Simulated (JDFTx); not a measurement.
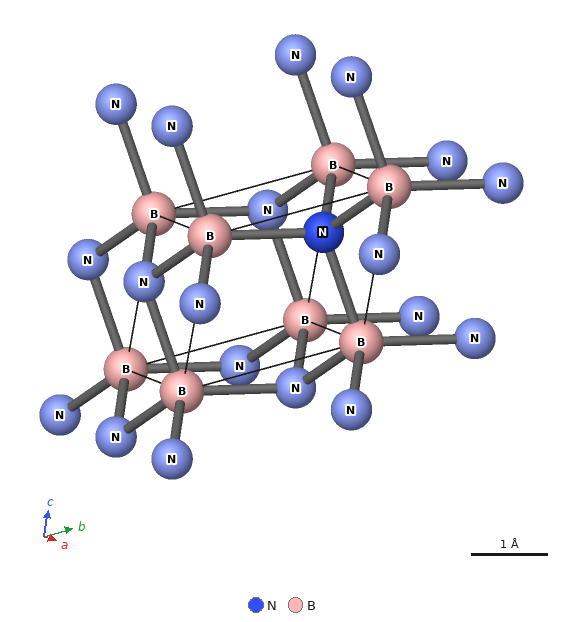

**Figure 1.** The input geometry (ball-and-stick view of the reduced cell, seen slightly off an axis; neighbours outside the cell are drawn fainter). Near neighbours in the crystal (not all of them lie inside the picture): N has 4 B at 1.56 to 1.57 Å; B has 4 N at 1.56 to 1.57 Å.

**Run report: BN, geometry relaxation**

The run: geometry relaxation of BN (Imm2, 2 atoms in the cell). Method and program: Kohn-Sham DFT of a periodic cell, PBEsol, PseudoDojo-SR-PBEsol-0.4.1-standard, no spin polarisation (JDFTx 1.7.0 (patched build)).

The structure derives from a Materials Project entry. It belongs to a series of runs on one base structure; here: relaxed cell strained by 0.01 in Voigt component 4.

**What the program printed**
```
*************** JDFTx 1.7.0 (patched build) ***************

Input parsed successfully to the following command list (including defaults):
[... the input with its defaults ...]

---------- Setting up symmetries ----------

Non-trivial transmission matrix:
[   1   0   0  ]
[  -1   1   0  ]
[   0  -1   1  ]
with reduced lattice vectors:
[     -3.408540      0.000000      3.408540  ]
[      3.408540     -3.391497      3.408540  ]
[      0.017043      3.391497      0.017043  ]

Found 8 point-group symmetries of the bravais lattice
Found 4 space-group symmetries with basis
Applied RMS atom displacement 4.84451e-08 bohrs to make symmetries exact.

---------- Initializing the Grid ----------
R =
[            0      3.40854      3.40854  ]
[      3.42558    0.0170427      3.40854  ]
[      3.42558      3.40854    0.0170427  ]
unit cell volume = 79.1998
G =
[  -0.921683   0.917097   0.917097  ]
[   0.921683  -0.926314   0.926314  ]
[   0.921683   0.926314  -0.926314  ]
Minimum fftbox size, Smin = [  40  40  40  ]
Chosen fftbox size, S = [  40  40  40  ]

---------- Initializing tighter grid for wavefunction operations ----------
R =
[            0      3.40854      3.40854  ]
[      3.42558    0.0170427      3.40854  ]
[      3.42558      3.40854    0.0170427  ]
unit cell volume = 79.1998
G =
[  -0.921683   0.917097   0.917097  ]
[   0.921683  -0.926314   0.926314  ]
[   0.921683   0.926314  -0.926314  ]
Minimum fftbox size, Smin = [  32  32  32  ]
Chosen fftbox size, S = [  32  32  32  ]

---------- Exchange Correlation functional ----------
Initalized PBEsol GGA exchange.
Initalized PBEsol GGA correlation.

---------- Setting up pseudopotentials ----------
Width of ionic core gaussian charges (only for fluid interactions / plotting) set to 0

Reading pseudopotential file 'pseudo/N.upf':
  'N' pseudopotential, 'PBESOL' functional
  Generated using ONCVPSP code by D. R. Hamann
  5 valence electrons, 2 orbitals, 4 projectors, 1001 radial grid points, with lMax = 1
    2S    l: 0   occupation:  2.0   eigenvalue: -0.678237
    2P    l: 1   occupation:  3.0   eigenvalue: -0.258576
  Core radius for overlap checks: 1.31 bohrs.

Reading pseudopotential file 'pseudo/B.upf':
  'B' pseudopotential, 'PBESOL' functional
  Generated using ONCVPSP code by D. R. Hamann
  3 valence electrons, 2 orbitals, 4 projectors, 1001 radial grid points, with lMax = 1
    2S    l: 0   occupation:  2.0   eigenvalue: -0.344017
    2P    l: 1   occupation:  1.0   eigenvalue: -0.130657
  Core radius for overlap checks: 1.18 bohrs.

Initialized 2 species with 2 total atoms.

Folded 1 k-points by 13x13x13 to 2197 k-points.

---------- Setting up k-points, bands, fillings ----------
Adding inversion symmetry to k-mesh for non-inversion-symmetric unit cell.
Reduced to 343 k-points under symmetry.
Computing the number of bands and number of electrons
Calculating initial fillings.
nElectrons:   8.000000   nBands: 9   nStates: 343

----- Setting up reduced wavefunction bases (one per k-point) -----
average nbasis = 1029.635 , ideal nbasis = 1029.656

---------- Setting up ewald sum ----------
Optimum gaussian width for ewald sums = 1.548519 bohr.
Real space sum over 1331 unit cells with max indices [  5  5  5  ]
Reciprocal space sum over 2197 terms with max indices [  6  6  6  ]

---------- Allocating electronic variables ----------
Initializing wave functions:  linear combination of atomic orbitals
Note: number of bands (9) exceeds available atomic orbitals (8)
N pseudo-atom occupations:   s ( 2 )  p ( 3 )
B pseudo-atom occupations:   s ( 2 )  p ( 1 )
	FillingsUpdate:  mu: +0.524568647  nElectrons: 8.000000
LCAOMinimize: Iter:   0  F: -12.8179542153996451  |grad|_K:  2.212e-03  alpha:  1.000e+00
	FillingsUpdate:  mu: +0.466547631  nElectrons: 8.000000
LCAOMinimize: Iter:   1  F: -12.8473321570871093  |grad|_K:  1.222e-04  alpha:  4.085e-01  linmin: -4.522e-01  cgtest:  6.750e-01
LCAOMinimize: Encountered beta<0, resetting CG.
[... 6 lines of inner loops ...]
LCAOMinimize: Iter:   4  F: -12.8474925104927671  |grad|_K:  2.572e-07  alpha:  5.152e-01  linmin:  3.836e-05  cgtest: -9.021e-05
	FillingsUpdate:  mu: +0.463732658  nElectrons: 8.000000
LCAOMinimize: Iter:   5  F: -12.8474925111991691  |grad|_K:  1.512e-08  alpha:  7.687e-01  linmin:  9.424e-04  cgtest: -2.021e-03
LCAOMinimize: Converged (|Delta F|<1.000000e-06 for 2 iters).

-------- Electronic minimization -----------
Will mix electronic density at each iteration.
	FillingsUpdate:  mu: +0.463732658  nElectrons: 8.000000
	FillingsUpdate:  mu: +0.452281518  nElectrons: 8.000000
SCF: Cycle:  0   F: -12.894834984554061   dF: -4.734e-02   |Residual|: 4.865e-02   |deigs|: 2.142e-01
	FillingsUpdate:  mu: +0.454552078  nElectrons: 8.000000
SCF: Cycle:  1   F: -12.895179351391635   dF: -3.444e-04   |Residual|: 2.456e-02   |deigs|: 1.232e-02
	FillingsUpdate:  mu: +0.458769118  nElectrons: 8.000000
SCF: Cycle:  2   F: -12.895243504542545   dF: -6.415e-05   |Residual|: 1.981e-03   |deigs|: 4.123e-03
	FillingsUpdate:  mu: +0.459048297  nElectrons: 8.000000
SCF: Cycle:  3   F: -12.895244038281541   dF: -5.337e-07   |Residual|: 9.958e-04   |deigs|: 3.247e-04
	FillingsUpdate:  mu: +0.459093085  nElectrons: 8.000000
SCF: Cycle:  4   F: -12.895244155663383   dF: -1.174e-07   |Residual|: 7.570e-05   |deigs|: 1.743e-04
	FillingsUpdate:  mu: +0.459104013  nElectrons: 8.000000
SCF: Cycle:  5   F: -12.895244166890585   dF: -1.123e-08   |Residual|: 2.844e-05   |deigs|: 8.998e-05
	FillingsUpdate:  mu: +0.459104574  nElectrons: 8.000000
SCF: Cycle:  6   F: -12.895244169690351   dF: -2.800e-09   |Residual|: 5.272e-06   |deigs|: 4.134e-05
	FillingsUpdate:  mu: +0.459104854  nElectrons: 8.000000
SCF: Cycle:  7   F: -12.895244170252251   dF: -5.619e-10   |Residual|: 3.009e-06   |deigs|: 2.559e-05
	FillingsUpdate:  mu: +0.459104575  nElectrons: 8.000000
SCF: Cycle:  8   F: -12.895244170397929   dF: -1.457e-10   |Residual|: 1.017e-06   |deigs|: 4.300e-05
	FillingsUpdate:  mu: +0.459104478  nElectrons: 8.000000
SCF: Cycle:  9   F: -12.895244170427812   dF: -2.988e-11   |Residual|: 8.413e-07   |deigs|: 3.872e-05
	FillingsUpdate:  mu: +0.459104360  nElectrons: 8.000000
SCF: Cycle: 10   F: -12.895244170436619   dF: -8.807e-12   |Residual|: 2.171e-07   |deigs|: 2.615e-05
SCF: Converged (|Delta E|<1.000000e-10 for 2 iters).

Setting wave functions to eigenvectors of Hamiltonian

# Stress tensor in Cartesian coordinates [Eh/a0^3]:
[  -3.5957e-07            0            0  ]
[            0 -1.99558e-06  0.000157489  ]
[            0  0.000157489 -1.99558e-06  ]

# Ionic positions in lattice coordinates:
ion N   0.250000000000000   0.249999990000000   0.249999990000000 1
ion B  -0.000000010000000   0.000000000000000   0.000000000000000 1

# Forces in Cartesian coordinates:
force N  -0.000507827229321   0.000000000000000  -0.000000000000000 1
force B   0.000507189516904  -0.000000000000000   0.000000000000000 1

# Energy components:
   Eewald =      -13.1978551554788499
       EH =        1.7609876385904135
     Eloc =       -5.9133870622400027
      Enl =       -1.0791355360928945
      Exc =       -4.3383209540284557
 Exc_core =        0.4768941526333336
       KE =        9.3955727461798393
-------------------------------------
     Etot =      -12.8952441704366176
       TS =        0.0000000000000021
-------------------------------------
        F =      -12.8952441704366194

IonicMinimize: Iter:   0  F: -12.895244170436619  |grad|_K:  2.930e-04

#--- Lowdin population analysis ---
# oxidation-state N -0.316
# oxidation-state B +0.341

-------- Electronic minimization -----------
Will mix electronic density at each iteration.
	FillingsUpdate:  mu: +0.459104360  nElectrons: 8.000000
	FillingsUpdate:  mu: +0.459149865  nElectrons: 8.000000
SCF: Cycle:  0   F: -12.895244536501890   dF: -1.590e-07   |Residual|: 9.856e-05   |deigs|: 2.458e-05
	FillingsUpdate:  mu: +0.459146898  nElectrons: 8.000000
SCF: Cycle:  1   F: -12.895244552427890   dF: -1.593e-08   |Residual|: 5.745e-05   |deigs|: 1.925e-05
	FillingsUpdate:  mu: +0.459144395  nElectrons: 8.000000
SCF: Cycle:  2   F: -12.895244554487086   dF: -2.059e-09   |Residual|: 8.622e-06   |deigs|: 1.856e-05
	FillingsUpdate:  mu: +0.459144451  nElectrons: 8.000000
SCF: Cycle:  3   F: -12.895244554675495   dF: -1.884e-10   |Residual|: 4.884e-06   |deigs|: 1.809e-05
	FillingsUpdate:  mu: +0.459144329  nElectrons: 8.000000
SCF: Cycle:  4   F: -12.895244554713145   dF: -3.765e-11   |Residual|: 5.023e-07   |deigs|: 1.872e-05
	FillingsUpdate:  mu: +0.459144308  nElectrons: 8.000000
SCF: Cycle:  5   F: -12.895244554719756   dF: -6.612e-12   |Residual|: 2.954e-07   |deigs|: 2.244e-05
SCF: Converged (|Delta E|<1.000000e-10 for 2 iters).

Setting wave functions to eigenvectors of Hamiltonian

# Stress tensor in Cartesian coordinates [Eh/a0^3]:
[ -2.21134e-07            0            0  ]
[            0 -1.87445e-06  0.000156838  ]
[            0  0.000156838 -1.87445e-06  ]

# Ionic positions in lattice coordinates:
ion N   0.250074446591979   0.249925543408021   0.249925543408021 1
ion B  -0.000074456591979   0.000074446591979   0.000074446591979 1

# Forces in Cartesian coordinates:
force N  -0.000250567757213   0.000000000000000  -0.000000000000000 1
force B   0.000247547874510   0.000000000000000  -0.000000000000000 1

# Energy components:
   Eewald =      -13.1978876984793718
       EH =        1.7609683866268167
     Eloc =       -5.9133237915662793
      Enl =       -1.0791320866232244
      Exc =       -4.3383163550137285
 Exc_core =        0.4768941521767311
       KE =        9.3955528381593023
-------------------------------------
     Etot =      -12.8952445547197545
       TS =        0.0000000000000022
-------------------------------------
        F =      -12.8952445547197563

IonicMinimize: Iter:   1  F: -12.895244554719756  |grad|_K:  1.438e-04  alpha:  1.000e+00  linmin: -1.000e+00

#--- Lowdin population analysis ---
# oxidation-state N -0.316
# oxidation-state B +0.341

-------- Electronic minimization -----------
Will mix electronic density at each iteration.
	FillingsUpdate:  mu: +0.459144308  nElectrons: 8.000000
	FillingsUpdate:  mu: +0.459202653  nElectrons: 8.000000
SCF: Cycle:  0   F: -12.895244660614997   dF: -1.482e-07   |Residual|: 9.551e-05   |deigs|: 2.070e-05
	FillingsUpdate:  mu: +0.459201177  nElectrons: 8.000000
SCF: Cycle:  1   F: -12.895244675260450   dF: -1.465e-08   |Residual|: 5.506e-05   |deigs|: 2.042e-05
	FillingsUpdate:  mu: +0.459198321  nElectrons: 8.000000
SCF: Cycle:  2   F: -12.895244677173482   dF: -1.913e-09   |Residual|: 8.195e-06   |deigs|: 2.046e-05
	FillingsUpdate:  mu: +0.459198400  nElectrons: 8.000000
SCF: Cycle:  3   F: -12.895244677352032   dF: -1.786e-10   |Residual|: 4.563e-06   |deigs|: 1.969e-05
	FillingsUpdate:  mu: +0.459198270  nElectrons: 8.000000
SCF: Cycle:  4   F: -12.895244677386696   dF: -3.466e-11   |Residual|: 4.814e-07   |deigs|: 2.361e-05
	FillingsUpdate:  mu: +0.459198258  nElectrons: 8.000000
SCF: Cycle:  5   F: -12.895244677393148   dF: -6.452e-12   |Residual|: 2.773e-07   |deigs|: 1.533e-04
SCF: Converged (|Delta E|<1.000000e-10 for 2 iters).

Setting wave functions to eigenvectors of Hamiltonian

# Stress tensor in Cartesian coordinates [Eh/a0^3]:
[   -9.615e-08            0            0  ]
[            0 -1.77032e-06  0.000156212  ]
[            0  0.000156212 -1.77032e-06  ]

# Ionic positions in lattice coordinates:
ion N   0.250146187608109   0.249853802391891   0.249853802391891 1
ion B  -0.000146197608109   0.000146187608109   0.000146187608109 1

# Forces in Cartesian coordinates:
force N  -0.000002138390589  -0.000000000000000   0.000000000000000 1
force B  -0.000001090531703   0.000000000000000  -0.000000000000000 1

# Energy components:
   Eewald =      -13.1979182852515660
       EH =        1.7609502760963660
     Eloc =       -5.9132643693686759
      Enl =       -1.0791290325513039
      Exc =       -4.3383120451167425
 Exc_core =        0.4768941516322712
       KE =        9.3955346271665032
-------------------------------------
     Etot =      -12.8952446773931459
       TS =        0.0000000000000022
-------------------------------------
        F =      -12.8952446773931477

IonicMinimize: Iter:   2  F: -12.895244677393148  |grad|_K:  3.025e-07  alpha:  1.000e+00  linmin: -3.087e-01
IonicMinimize: Converged (|grad|_K<2.000000e-05).

#--- Lowdin population analysis ---
# oxidation-state N -0.316
# oxidation-state B +0.341

Dumping 'run.eigStats' ...
	eMin: -0.333881 at state 0 ( [ +0.000000 +0.000000 +0.000000 ] spin 0 )
	HOMO: +0.413783 at state 0 ( [ +0.000000 +0.000000 +0.000000 ] spin 0 )
	mu  : +0.459198
	LUMO: +0.575066 at state 47 ( [ +0.000000 +0.461538 +0.461538 ] spin 0 )
	eMax: +1.317308 at state 0 ( [ +0.000000 +0.000000 +0.000000 ] spin 0 )
	HOMO-LUMO gap: +0.161282
	Optical gap  : +0.319684 at state 0 ( [ +0.000000 +0.000000 +0.000000 ] spin 0 )
Done!
```

**Trajectory as extended XYZ (Å, eV, eV/Å), 3 frames, from step=0 to step=2**
```
2
Lattice="0.0000 1.8127 1.8127 1.8037 0.0090 1.8037 1.8037 1.8037 0.0090" Properties=species:S:1:pos:R:3:forces:R:3 step=0 energy=-350.89747
N     0.9019    0.9064    0.9064   -0.0261   0.0000   0.0000
B     0.0000    0.0000    0.0000    0.0261   0.0000   0.0000
2
Lattice="0.0000 1.8127 1.8127 1.8037 0.0090 1.8037 1.8037 1.8037 0.0090" Properties=species:S:1:pos:R:3:forces:R:3 step=1 energy=-350.89748
N     0.9016    0.9064    0.9064   -0.0129   0.0000   0.0000
B     0.0003    0.0000    0.0000    0.0127   0.0000   0.0000
2
Lattice="0.0000 1.8127 1.8127 1.8037 0.0090 1.8037 1.8037 1.8037 0.0090" Properties=species:S:1:pos:R:3:forces:R:3 step=2 energy=-350.89748
N     0.9013    0.9064    0.9064   -0.0001   0.0000   0.0000
B     0.0005    0.0000    0.0000   -0.0001   0.0000   0.0000
```

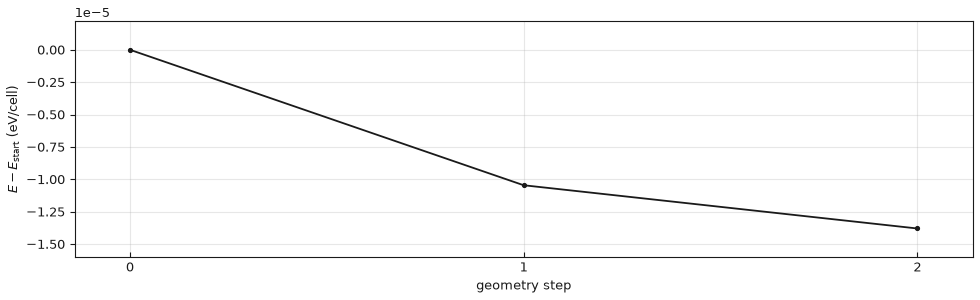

**Figure 2.** Progress of the relaxation, step by step (steps are counted from 0). No atom moves by more than 0.005 Å. The cell doesn't change. The space group stays Imm2 (No. 44). The energy falls by next to nothing (0.0 meV per cell of the calculation) in 2 geometry steps. Largest force component: 0.026 eV/Å at the start, 0.00011 eV/Å at the end.

The run was set up as follows.

**The input**
```
lattice \
    0.0000000000     3.4085399991     3.4085399991 \
    3.4255826990     0.0170426999     3.4085399991 \
    3.4255826990     3.4085399991     0.0170426999
coords-type Lattice
ion N      0.2499999900     0.2499999900     0.2499999900 1
ion B      0.0000000000     0.0000000000     0.0000000000 1

ion-species pseudo/N.upf
ion-species pseudo/B.upf
elec-cutoff 42 336
elec-ex-corr gga-PBEsol
kpoint-folding 13 13 13
elec-smearing Fermi 0.0018374661
elec-n-bands 9
electronic-SCF nIterations 100 energyDiffThreshold 1e-10
electronic-minimize nIterations 30 energyDiffThreshold 1e-7
forces-output-coords Cartesian
ionic-minimize nIterations 20 energyDiffThreshold 1e-8 knormThreshold 2e-5

dump-name run.$VAR
dump End Ecomponents EigStats BandEigs Kpoints Forces Stress ElecDensity Dtot KEdensity
```

Launched with:
```bash
jdftx -c 1 -i BN.in -o BN.out
```

**Results in brief**

```tsv
quantity	value
outcome	converged
space group (tolerance 0.01 Å)	Imm2 (44)
electrons treated	8
free energy	−350.8975 eV
gap on the k-point mesh	4.39 eV
pressure	0.04 GPa
final volume	11.74 Å³
largest force (length of the vector) at the end	under 0.001 eV/Å
final cell	a = 2.564 Å, b = 2.551 Å, c = 2.551 Å, α = 59.67°, β = 59.83°, γ = 59.83°
hardware	1 thread of Intel Xeon (Sapphire Rapids), 16 GiB of memory available, shared host
wall time	2.3 min
peak memory	0.18 GiB
```
